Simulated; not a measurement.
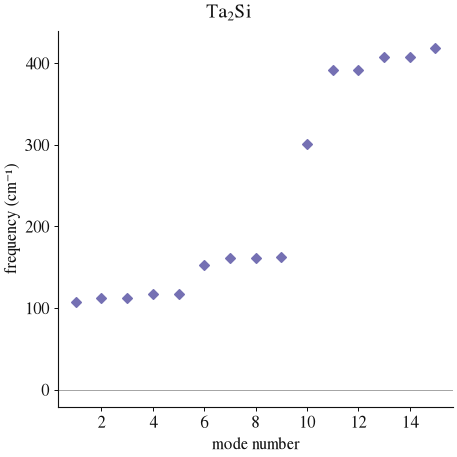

Plotted: zone-centre optical phonon frequencies (the three acoustic modes are left out) for Ta₂Si, space group I4/mcm (No. 140).

The given structure:
```cif
data_structure
_symmetry_space_group_name_H-M 'P 1'
_symmetry_Int_Tables_number 1
_cell_length_a 5.0639
_cell_length_b 5.0639
_cell_length_c 5.0639
_cell_angle_alpha 104.601
_cell_angle_beta 104.601
_cell_angle_gamma 119.724
_cell_volume 97.52
loop_
_atom_site_label
_atom_site_type_symbol
_atom_site_fract_x
_atom_site_fract_y
_atom_site_fract_z
_atom_site_occupancy
Ta1 Ta 0.66282 0.83718 0.50000 1
Ta2 Ta 0.83718 0.33718 0.17437 1
Ta3 Ta 0.33718 0.16282 0.50000 1
Ta4 Ta 0.16282 0.66282 0.82563 1
Si1 Si 0.25000 0.25000 0.00000 1
Si2 Si 0.75000 0.75000 0.00000 1
```

Computed with an electronic-structure code: harmonic phonon frequencies at the zone centre with atoms at rest in the given cell, without the long-range term of polar modes, the three translations left out, imaginary frequencies are negative; plane waves with PAW datasets, Γ-centred k mesh. Level: PBE, no spin polarisation.

wave cutoff 420 eV; k mesh 10×10×10; occupations Fermi–Dirac; smearing width 0.15 eV; pressure 0 GPa; phonon method linear response.

This calculation gives: highest mode 419.1 cm⁻¹ and lowest optical mode 107.5 cm⁻¹.

Now the level changes from PBE to PBEsol, and the cell is that level's own (15.83 against 16.25 Å³/atom). What happens?

The highest mode rises from 419.1 to 435.7 cm⁻¹ (+4.0 %) and the lowest optical mode rises from 107.5 to 112.3 cm⁻¹ (+4.5 %).

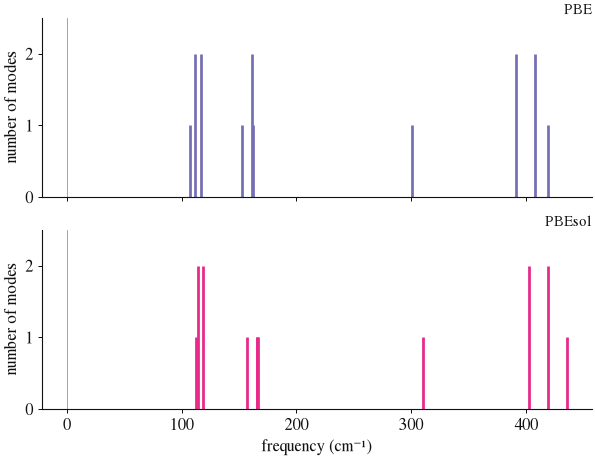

The two results together.

For both, limits of the calculation: metal sensitive to the k mesh.

Wall time of the runs: PBE phonon run, 12 min; PBEsol phonon run, 18 min. They ran on 2 threads of AMD EPYC (Zen 3). Launch command: `dft run input.yaml --threads 2 --pin off --max-ram 7168MiB --backend cpu --events-out ev --progress --plain --runs-dir out`. The times give a sense of scale, and aren't a controlled comparison. The hosts were shared, and the program was a development build.
